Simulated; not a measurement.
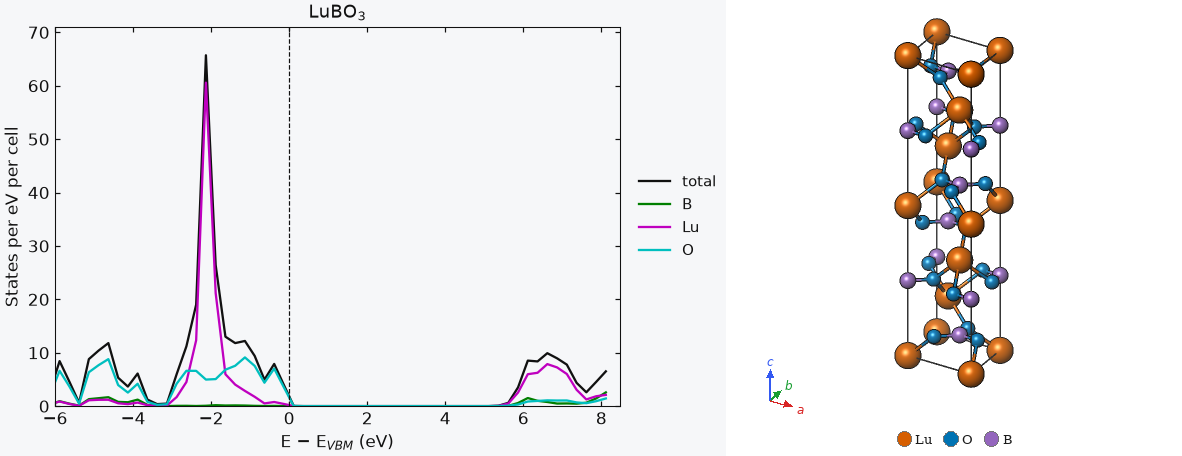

Density of states, beside the structure. Energies are counted from the top of the valence band. The partial curves are projected on Löwdin-orthogonalised atomic shells.

System: LuBO$_{3}$, space group R-3c (No. 167), 10 atoms in the cell; a = 4.90 Å, b = 4.90 Å, c = 6.09 Å, α = 66.26°, β = 90.00°, γ = 60.00°.

DFT with PBE, PAW plane waves, no spin polarisation, 7×7×7 k mesh, 420 eV cutoff, Fermi-Dirac smearing of 0.1 eV.

> Is there a gap at the Fermi level, and how wide?

There is a gap; over the k points computed it is 5.19 eV.

> Where is the tallest peak in the window, and which states make it?

The tallest peak in the window is at −2.1 eV; by projected weight it is Lu almost alone.

> What is the character of the states on either side of the gap?

By projected weight, the top eV of the valence band is O (85 %) and Lu (15 %); the bottom eV of the conduction band is Lu (75 %) and B (15 %).

The atoms aren't at rest in this cell (largest force 0.8 eV/Å), so the relaxed material can differ. The cell is at 7 GPa in this functional. Spin-orbit coupling is left out, which matters for Lu.

Cost: the run behind this (10 atoms in its input) took 1.8 min (wall time) on one thread (processor not recorded). The program was a development build.
